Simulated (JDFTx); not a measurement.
# Run report: MgBr₂, geometry relaxation (part 3 of 3)

MgBr₂ (3 atoms in the cell); Kohn-Sham DFT of a periodic cell, PBEsol, PseudoDojo-SR-PBEsol-0.4.1-standard, no spin polarisation (JDFTx 1.7.0 (patched build)); cutoff 1142.88 eV, 6×6×4 k-mesh, fermi-dirac of 0.05 eV. The structure derives from an entry of the Crystallography Open Database.

Geometry of the input (Å; fractional positions):
```
3.8100  0.0000  0.0000
-1.9050  3.2996  0.0000
0.0000  0.0000  6.2600
Br 0.6667  0.3333  0.7500
Br 0.3333  0.6667  0.2500
Mg 0.0000  0.0000  0.0000
```

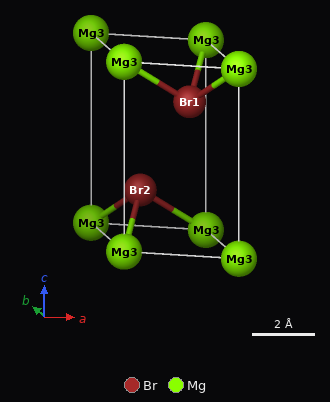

The geometry at step 5 of the log (ball-and-stick view of the cell of the calculation, seen slightly off an axis; atoms are numbered from 1 in the order of the input).

What the program printed, continued
```
# Stress tensor in Cartesian coordinates [Eh/a0^3]:
[ -3.39892e-06            0            0  ]
[            0 -3.39892e-06            0  ]
[            0            0   2.4703e-06  ]

# Ionic positions in cartesian coordinates:
ion Br   3.601422007925014   2.079281965727534   9.465476201462479 1
ion Br   0.000000000000000   4.158563931455068   2.850015919049295 1
ion Mg   0.000000000000000   0.000000000000000  -0.000000000034702 1

# Forces in Cartesian coordinates:
force Br   0.000000000000000   0.000000000000000   0.000331788315824 1
force Br   0.000000000000000   0.000000000000000  -0.000331788315824 1
force Mg   0.000000000000000   0.000000000000000   0.000000000000000 1

# Energy components:
   Eewald =      -42.1497379113419370
       EH =       33.1327207985281973
     Eloc =      -92.7906242477440912
      Enl =      -13.6458122747268202
      Exc =      -18.1314745142390272
 Exc_core =        4.3349431294316272
       KE =       42.6815937968207351
-------------------------------------
     Etot =      -86.5683912232713197
       TS =        0.0000000000000039
-------------------------------------
        F =      -86.5683912232713197

LatticeMinimize: Iter:   7  F: -86.568391223271320  |grad|_K:  5.971e-04  alpha:  4.384e-01  linmin:  6.848e-03

#--- Lowdin population analysis ---
# oxidation-state Br -0.603 -0.603
# oxidation-state Mg +1.407

-------- Electronic minimization -----------
Will mix electronic density at each iteration.
	FillingsUpdate:  mu: +0.133910626  nElectrons: 24.000000
	FillingsUpdate:  mu: +0.126507968  nElectrons: 24.000000
SCF: Cycle:  0   F: -86.554142322744894   dF: +6.342e-03   |Residual|: 4.820e-02   |deigs|: 7.871e-04
	FillingsUpdate:  mu: +0.125452737  nElectrons: 24.000000
SCF: Cycle:  1   F: -86.564433934351854   dF: -1.029e-02   |Residual|: 2.239e-02   |deigs|: 5.199e-03
	FillingsUpdate:  mu: +0.126513380  nElectrons: 24.000000
[... 8 further cycles ...]
SCF: Cycle: 10   F: -86.568389261587498   dF: -5.019e-10   |Residual|: 4.710e-06   |deigs|: 9.236e-07
	FillingsUpdate:  mu: +0.128600678  nElectrons: 24.000000
SCF: Cycle: 11   F: -86.568389261825729   dF: -2.382e-10   |Residual|: 3.911e-06   |deigs|: 6.677e-07
SCF: Converged (|Delta E|<1.000000e-09 for 2 iters).

Setting wave functions to eigenvectors of Hamiltonian
LatticeMinimize: 	Wolfe criterion not satisfied: alpha: 1  (E-E0)/|gdotd0|: 0.0878164  gdotd/gdotd0: -1.18388 (taking cubic step)

-------- Electronic minimization -----------
Will mix electronic density at each iteration.
	FillingsUpdate:  mu: +0.128600678  nElectrons: 24.000000
	FillingsUpdate:  mu: +0.131142187  nElectrons: 24.000000
SCF: Cycle:  0   F: -86.568393577652884   dF: -2.204e-05   |Residual|: 1.564e-03   |deigs|: 2.012e-05
	FillingsUpdate:  mu: +0.131352513  nElectrons: 24.000000
SCF: Cycle:  1   F: -86.568395864184879   dF: -2.287e-06   |Residual|: 6.889e-04   |deigs|: 2.459e-04
	FillingsUpdate:  mu: +0.131476189  nElectrons: 24.000000
[... 4 further cycles ...]
SCF: Cycle:  6   F: -86.568396434630174   dF: -4.132e-10   |Residual|: 3.796e-06   |deigs|: 3.147e-06
	FillingsUpdate:  mu: +0.131461535  nElectrons: 24.000000
SCF: Cycle:  7   F: -86.568396434761226   dF: -1.311e-10   |Residual|: 2.439e-06   |deigs|: 3.856e-07
SCF: Converged (|Delta E|<1.000000e-09 for 2 iters).

Setting wave functions to eigenvectors of Hamiltonian
# Lattice vectors:
R =
[      7.21479      -3.6074            0  ]
[            0      6.24819            0  ]
[            0            0      12.3541  ]
unit cell volume = 556.917

# Strain tensor in Cartesian coordinates:
[   0.00207437            0            0  ]
[            0   0.00207437            0  ]
[            0            0    0.0443328  ]

# Stress tensor in Cartesian coordinates [Eh/a0^3]:
[  8.89636e-07            0            0  ]
[            0  8.89636e-07            0  ]
[            0            0  3.85289e-06  ]

# Ionic positions in cartesian coordinates:
ion Br   3.607395858779144   2.082730970126197   9.507891289557291 1
ion Br   0.000000000000001   4.165461940252395   2.846237239923830 1
ion Mg   0.000000000000000   0.000000000000000  -0.000000000034811 1

# Forces in Cartesian coordinates:
force Br  -0.000000000000000  -0.000000000000000   0.000335811495188 1
force Br   0.000000000000000   0.000000000000000  -0.000335811495187 1
force Mg   0.000000000000000  -0.000000000000000  -0.000000000000000 1

# Energy components:
   Eewald =      -41.9287913307154554
       EH =       33.3007750488607073
     Eloc =      -93.1776881969718715
      Enl =      -13.6458673271061475
      Exc =      -18.1301024158610993
 Exc_core =        4.3349431573857515
       KE =       42.6783346296468693
-------------------------------------
     Etot =      -86.5683964347612260
       TS =        0.0000000000000039
-------------------------------------
        F =      -86.5683964347612260

LatticeMinimize: Iter:   8  F: -86.568396434761226  |grad|_K:  5.507e-04  alpha:  4.607e-01  linmin: -2.841e-04

#--- Lowdin population analysis ---
# oxidation-state Br -0.603 -0.603
# oxidation-state Mg +1.407

-------- Electronic minimization -----------
Will mix electronic density at each iteration.
	FillingsUpdate:  mu: +0.131461535  nElectrons: 24.000000
	FillingsUpdate:  mu: +0.124100156  nElectrons: 24.000000
SCF: Cycle:  0   F: -86.540233997739733   dF: +1.261e-02   |Residual|: 6.751e-02   |deigs|: 1.534e-03
	FillingsUpdate:  mu: +0.122843107  nElectrons: 24.000000
SCF: Cycle:  1   F: -86.560470272203176   dF: -2.024e-02   |Residual|: 3.160e-02   |deigs|: 7.167e-03
	FillingsUpdate:  mu: +0.124823982  nElectrons: 24.000000
[... 8 further cycles ...]
SCF: Cycle: 10   F: -86.568380837949988   dF: -9.625e-10   |Residual|: 8.668e-06   |deigs|: 2.071e-06
	FillingsUpdate:  mu: +0.127969167  nElectrons: 24.000000
SCF: Cycle: 11   F: -86.568380838537934   dF: -5.879e-10   |Residual|: 4.836e-06   |deigs|: 1.021e-06
SCF: Converged (|Delta E|<1.000000e-09 for 2 iters).

Setting wave functions to eigenvectors of Hamiltonian
LatticeMinimize: 	Wolfe criterion not satisfied: alpha: 1  (E-E0)/|gdotd0|: 4.791  gdotd/gdotd0: -10.7537 (taking cubic step)

-------- Electronic minimization -----------
Will mix electronic density at each iteration.
	FillingsUpdate:  mu: +0.127969167  nElectrons: 24.000000
	FillingsUpdate:  mu: +0.130794823  nElectrons: 24.000000
SCF: Cycle:  0   F: -86.568388572239613   dF: -1.152e-04   |Residual|: 2.580e-03   |deigs|: 1.140e-04
	FillingsUpdate:  mu: +0.131042073  nElectrons: 24.000000
SCF: Cycle:  1   F: -86.568394987055811   dF: -6.415e-06   |Residual|: 1.346e-03   |deigs|: 3.178e-04
	FillingsUpdate:  mu: +0.131233798  nElectrons: 24.000000
[... 5 further cycles ...]
SCF: Cycle:  7   F: -86.568396929727655   dF: -5.886e-10   |Residual|: 3.721e-06   |deigs|: 1.123e-06
	FillingsUpdate:  mu: +0.131170670  nElectrons: 24.000000
SCF: Cycle:  8   F: -86.568396929920439   dF: -1.928e-10   |Residual|: 1.209e-06   |deigs|: 1.508e-06
SCF: Converged (|Delta E|<1.000000e-09 for 2 iters).

Setting wave functions to eigenvectors of Hamiltonian
# Lattice vectors:
R =
[      7.21424     -3.60712            0  ]
[            0      6.24772            0  ]
[            0            0      12.3646  ]
unit cell volume = 557.305

# Strain tensor in Cartesian coordinates:
[   0.00199831            0            0  ]
[            0   0.00199831            0  ]
[            0            0    0.0452195  ]

# Stress tensor in Cartesian coordinates [Eh/a0^3]:
[  2.69141e-07            0            0  ]
[            0  2.69141e-07            0  ]
[            0            0  3.10751e-06  ]

# Ionic positions in cartesian coordinates:
ion Br   3.607122023420256   2.082572871208034   9.519705283480803 1
ion Br   0.000000000000000   4.165145742416068   2.844912209891968 1
ion Mg   0.000000000000000   0.000000000000000  -0.000000000034840 1

# Forces in Cartesian coordinates:
force Br   0.000000000000000   0.000000000000000   0.000221261888988 1
force Br   0.000000000000000  -0.000000000000000  -0.000221261888988 1
force Mg  -0.000000000000000   0.000000000000000   0.000000000000000 1

# Energy components:
   Eewald =      -41.8738263936493880
       EH =       33.3497238588526841
     Eloc =      -93.2820607778060378
      Enl =      -13.6458599048856453
      Exc =      -18.1303465469937564
 Exc_core =        4.3349431632138060
       KE =       42.6790296713478909
-------------------------------------
     Etot =      -86.5683969299204392
       TS =        0.0000000000000039
-------------------------------------
        F =      -86.5683969299204392

LatticeMinimize: Iter:   9  F: -86.568396929920439  |grad|_K:  3.799e-04  alpha:  8.862e-02  linmin:  1.627e-02

#--- Lowdin population analysis ---
# oxidation-state Br -0.603 -0.603
# oxidation-state Mg +1.408

-------- Electronic minimization -----------
Will mix electronic density at each iteration.
	FillingsUpdate:  mu: +0.131170670  nElectrons: 24.000000
	FillingsUpdate:  mu: +0.126725427  nElectrons: 24.000000
SCF: Cycle:  0   F: -86.554623656996938   dF: +6.008e-03   |Residual|: 4.743e-02   |deigs|: 7.481e-04
	FillingsUpdate:  mu: +0.126079509  nElectrons: 24.000000
SCF: Cycle:  1   F: -86.564503577772413   dF: -9.880e-03   |Residual|: 2.224e-02   |deigs|: 4.926e-03
	FillingsUpdate:  mu: +0.127408442  nElectrons: 24.000000
[... 8 further cycles ...]
SCF: Cycle: 10   F: -86.568383800615692   dF: -4.869e-10   |Residual|: 4.900e-06   |deigs|: 1.031e-06
	FillingsUpdate:  mu: +0.129545021  nElectrons: 24.000000
SCF: Cycle: 11   F: -86.568383800884931   dF: -2.692e-10   |Residual|: 3.464e-06   |deigs|: 6.270e-07
SCF: Converged (|Delta E|<1.000000e-09 for 2 iters).

Setting wave functions to eigenvectors of Hamiltonian
LatticeMinimize: 	Wolfe criterion not satisfied: alpha: 1  (E-E0)/|gdotd0|: 6.96503  gdotd/gdotd0: -15.2878 (taking cubic step)

-------- Electronic minimization -----------
Will mix electronic density at each iteration.
	FillingsUpdate:  mu: +0.129545021  nElectrons: 24.000000
	FillingsUpdate:  mu: +0.130844290  nElectrons: 24.000000
SCF: Cycle:  0   F: -86.568394902544227   dF: -5.415e-05   |Residual|: 1.611e-03   |deigs|: 5.320e-05
	FillingsUpdate:  mu: +0.130980908  nElectrons: 24.000000
SCF: Cycle:  1   F: -86.568396451655104   dF: -1.549e-06   |Residual|: 9.004e-04   |deigs|: 1.248e-04
	FillingsUpdate:  mu: +0.131096242  nElectrons: 24.000000
[... 5 further cycles ...]
SCF: Cycle:  7   F: -86.568397115448761   dF: -3.626e-10   |Residual|: 3.918e-06   |deigs|: 3.690e-07
	FillingsUpdate:  mu: +0.131063375  nElectrons: 24.000000
SCF: Cycle:  8   F: -86.568397115575124   dF: -1.264e-10   |Residual|: 1.200e-06   |deigs|: 5.108e-07
SCF: Converged (|Delta E|<1.000000e-09 for 2 iters).

Setting wave functions to eigenvectors of Hamiltonian
# Lattice vectors:
R =
[      7.21375     -3.60688            0  ]
[            0      6.24729            0  ]
[            0            0       12.369  ]
unit cell volume = 557.428

# Strain tensor in Cartesian coordinates:
[   0.00193008            0            0  ]
[            0   0.00193008            0  ]
[            0            0    0.0455924  ]

# Stress tensor in Cartesian coordinates [Eh/a0^3]:
[ -1.52048e-07            0            0  ]
[            0 -1.52048e-07            0  ]
[            0            0  2.56247e-06  ]

# Ionic positions in cartesian coordinates:
ion Br   3.606876421514820   2.082431072881819   9.525011266512376 1
ion Br   0.000000000000001   4.164862145763638   2.844018095589814 1
ion Mg   0.000000000000000   0.000000000000000  -0.000000000034853 1

# Forces in Cartesian coordinates:
force Br  -0.000000000000000  -0.000000000000000   0.000157070817529 1
force Br  -0.000000000000000  -0.000000000000000  -0.000157070817529 1
force Mg  -0.000000000000000   0.000000000000000   0.000000000000000 1

# Energy components:
   Eewald =      -41.8482284637740847
       EH =       33.3733500080875487
     Eloc =      -93.3316379587085123
      Enl =      -13.6458484821704342
      Exc =      -18.1305421342899251
 Exc_core =        4.3349431615654188
       KE =       42.6795667537148873
-------------------------------------
     Etot =      -86.5683971155751237
       TS =        0.0000000000000040
-------------------------------------
        F =      -86.5683971155751237

LatticeMinimize: Iter:  10  F: -86.568397115575124  |grad|_K:  2.840e-04  alpha:  6.542e-02  linmin:  4.302e-03
LatticeMinimize: Converged (|Delta F|<1.000000e-06 for 2 iters).

#--- Lowdin population analysis ---
# oxidation-state Br -0.603 -0.603
# oxidation-state Mg +1.408

Dumping 'run.eigStats' ...
	eMin: -2.635329 at state 2 ( [ +0.000000 +0.000000 +0.500000 ] spin 0 )
	HOMO: +0.078911 at state 0 ( [ +0.000000 +0.000000 +0.000000 ] spin 0 )
	mu  : +0.131063
	LUMO: +0.240766 at state 0 ( [ +0.000000 +0.000000 +0.000000 ] spin 0 )
	eMax: +0.500482 at state 13 ( [ +0.000000 +0.500000 +0.500000 ] spin 0 )
	HOMO-LUMO gap: +0.161854
	Optical gap  : +0.161854 at state 0 ( [ +0.000000 +0.000000 +0.000000 ] spin 0 )
Done!
```

Trajectory as extended XYZ (Å, eV, eV/Å), 11 frames, from step=0 to step=10
```
3
Lattice="3.8100 0.0000 0.0000 -1.9050 3.2996 0.0000 0.0000 0.0000 6.2600" Properties=species:S:1:pos:R:3:forces:R:3 step=0 energy=-2355.61438
Br    1.9050    1.0999    4.6950    0.0000   0.0000   0.3978
Br    0.0000    2.1997    1.5650    0.0000   0.0000  -0.3978
Mg    0.0000    0.0000    0.0000    0.0000   0.0000   0.0000
3
Lattice="3.8081 0.0000 0.0000 -1.9040 3.2979 0.0000 0.0000 0.0000 6.2521" Properties=species:S:1:pos:R:3:forces:R:3 step=1 energy=-2355.62414
Br    1.9040    1.0993    4.7013    0.0000   0.0000   0.3111
Br    0.0000    2.1986    1.5508    0.0000   0.0000  -0.3111
Mg    0.0000    0.0000    0.0000    0.0000   0.0000   0.0000
3
Lattice="3.8078 0.0000 0.0000 -1.9039 3.2977 0.0000 0.0000 0.0000 6.2416" Properties=species:S:1:pos:R:3:forces:R:3 step=2 energy=-2355.63873
Br    1.9039    1.0992    4.7313    0.0000   0.0000   0.0635
Br    0.0000    2.1985    1.5103    0.0000   0.0000  -0.0635
Mg    0.0000    0.0000    0.0000    0.0000   0.0000   0.0000
3
Lattice="3.8130 0.0000 0.0000 -1.9065 3.3021 0.0000 0.0000 0.0000 6.2526" Properties=species:S:1:pos:R:3:forces:R:3 step=3 energy=-2355.64022
Br    1.9065    1.1007    4.7489    0.0000   0.0000   0.0298
Br    0.0000    2.2014    1.5037    0.0000   0.0000  -0.0298
Mg    0.0000    0.0000    0.0000    0.0000   0.0000   0.0000
3
Lattice="3.8228 0.0000 0.0000 -1.9114 3.3106 0.0000 0.0000 0.0000 6.2845" Properties=species:S:1:pos:R:3:forces:R:3 step=4 energy=-2355.64199
Br    1.9114    1.1035    4.7827    0.0000   0.0000   0.0322
Br    0.0000    2.2071    1.5017    0.0000   0.0000  -0.0322
Mg    0.0000    0.0000    0.0000    0.0000   0.0000   0.0000
3
Lattice="3.8252 0.0000 0.0000 -1.9126 3.3127 0.0000 0.0000 0.0000 6.3523" Properties=species:S:1:pos:R:3:forces:R:3 step=5 energy=-2355.64419
Br    1.9126    1.1042    4.8529    0.0000   0.0000   0.0109
Br    0.0000    2.2085    1.4994    0.0000   0.0000  -0.0109
Mg    0.0000    0.0000    0.0000    0.0000   0.0000   0.0000
3
Lattice="3.8176 0.0000 0.0000 -1.9088 3.3062 0.0000 0.0000 0.0000 6.4192" Properties=species:S:1:pos:R:3:forces:R:3 step=6 energy=-2355.64518
Br    1.9088    1.1021    4.9115    0.0000   0.0000   0.0367
Br    0.0000    2.2041    1.5077    0.0000   0.0000  -0.0367
Mg    0.0000    0.0000    0.0000    0.0000   0.0000   0.0000
3
Lattice="3.8116 0.0000 0.0000 -1.9058 3.3009 0.0000 0.0000 0.0000 6.5171" Properties=species:S:1:pos:R:3:forces:R:3 step=7 energy=-2355.64593
Br    1.9058    1.1003    5.0089    0.0000   0.0000   0.0171
Br    0.0000    2.2006    1.5082    0.0000   0.0000  -0.0171
Mg    0.0000    0.0000    0.0000    0.0000   0.0000   0.0000
3
Lattice="3.8179 0.0000 0.0000 -1.9090 3.3064 0.0000 0.0000 0.0000 6.5375" Properties=species:S:1:pos:R:3:forces:R:3 step=8 energy=-2355.64607
Br    1.9090    1.1021    5.0314    0.0000   0.0000   0.0173
Br    0.0000    2.2043    1.5062    0.0000   0.0000  -0.0173
Mg    0.0000    0.0000    0.0000    0.0000   0.0000   0.0000
3
Lattice="3.8176 0.0000 0.0000 -1.9088 3.3062 0.0000 0.0000 0.0000 6.5431" Properties=species:S:1:pos:R:3:forces:R:3 step=9 energy=-2355.64609
Br    1.9088    1.1021    5.0376    0.0000   0.0000   0.0114
Br    0.0000    2.2041    1.5055    0.0000   0.0000  -0.0114
Mg    0.0000    0.0000    0.0000    0.0000   0.0000   0.0000
3
Lattice="3.8174 0.0000 0.0000 -1.9087 3.3059 0.0000 0.0000 0.0000 6.5454" Properties=species:S:1:pos:R:3:forces:R:3 step=10 energy=-2355.64609
Br    1.9087    1.1020    5.0404    0.0000   0.0000   0.0081
Br    0.0000    2.2040    1.5050    0.0000   0.0000  -0.0081
Mg    0.0000    0.0000    0.0000    0.0000   0.0000   0.0000
```

Summary

| quantity | value |
| --- | --- |
| outcome | converged |
| space group (tolerance 0.01 Å) | P-3m1 (164) |
| electrons treated | 24 |
| free energy | −2355.6461 eV |
| gap on the k-point mesh | 4.40 eV |
| pressure | −0.02 GPa |
| final volume | 82.60 Å³ |
| largest force (length of the vector) at the end | 0.008 eV/Å |
| final cell | a = 3.817 Å, b = 3.817 Å, c = 6.545 Å, α = 90.00°, β = 90.00°, γ = 120.00° |
| hardware | 2 threads of Arm Neoverse V1, 24 GiB of memory available, shared host |
